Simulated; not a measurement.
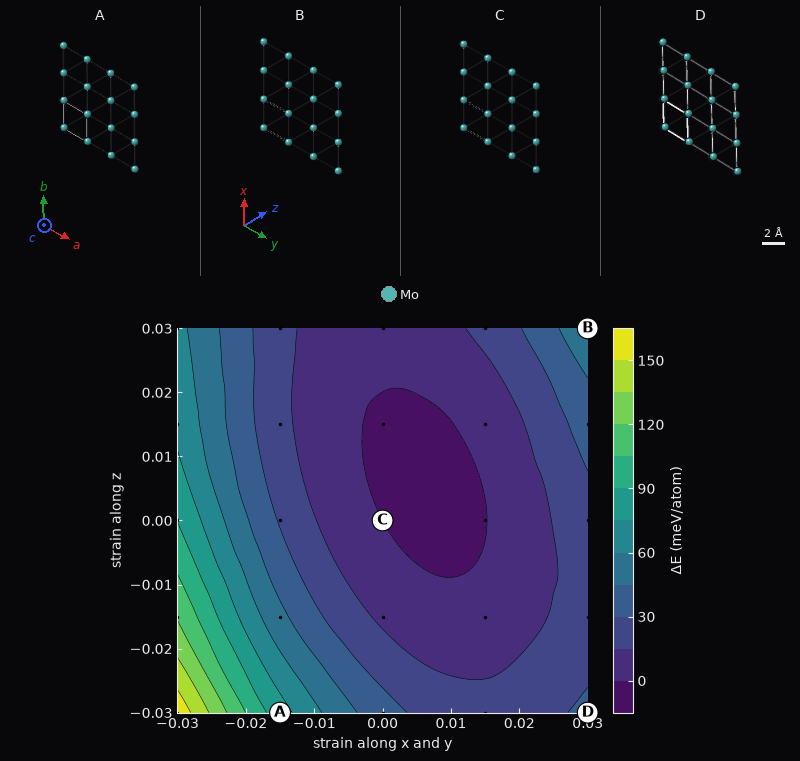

A scan of a crystal of Mo (Im-3m): the cell is strained equally along x and y and separately along z, with the atoms kept at their fractional coordinates. x, y and z are the Cartesian axes of the input. The map is interpolated between the computed points (dots). The lettered frames are marked on it. The picture is a ball-and-stick view of the cell of the calculation, repeated 3 × 3 × 2 with one cell outlined, seen along the c axis.

Method: DFT PBE, scalar-relativistic, plane waves, PAW. Set-up: plane-wave cutoff 420 eV; k-point mesh 22 × 22 × 22; occupations gaussian; smearing width 0.15 eV; no spin polarisation. Energies (free energies at the smearing named) are counted from the cell as listed in its source, which wasn't relaxed.

> Describe the energy landscape.

In pairs of (strain along x and y; strain along z): the lowest computed point lies at (0.000, 0.015) (−1.9 meV/atom), the highest at (−0.030, −0.030) (160.5 meV/atom). The valley is tilted: raising the in-plane strain is made harder by raising the strain along z. Over the ranges scanned the energy rises more along the first axis, the in-plane strain. The pressure runs from −15.7 GPa at (0.030, 0.030) to 35.4 GPa at (−0.030, −0.030). The frames lie at A (−0.015, −0.030): 81.7 meV/atom, B (0.030, 0.030): 56.3 meV/atom, C (0.000, 0.000): 0.0 meV/atom, D (0.030, −0.030): 32.5 meV/atom.

The computed points:

Rows: strain along x and y; columns: strain along z; values in meV/atom.

```
        −0.030  −0.015  0.000  0.015  0.030
−0.030   160.5   118.8   89.7   71.9   64.3
−0.015    81.7    49.2   28.8   19.4   19.8
 0.000    36.5    12.4    0.0   −1.9    5.8
 0.015    21.2     4.9   −0.2    4.8   19.0
 0.030    32.5    23.4   25.0   36.2   56.3
```

Time and hardware: 25 of the runs behind this (PBE single point) needed 1.7 to 14 s of wall time each (median 10 s), on one thread of AMD EPYC 9R45 (Zen 5) or Arm Neoverse V1. Launch command: `dft run input.yaml --threads 1 --pin off --max-ram 2560MiB --backend cpu --events-out ev --progress --plain --runs-dir out`. The hosts were shared with other jobs. The program was a development build.
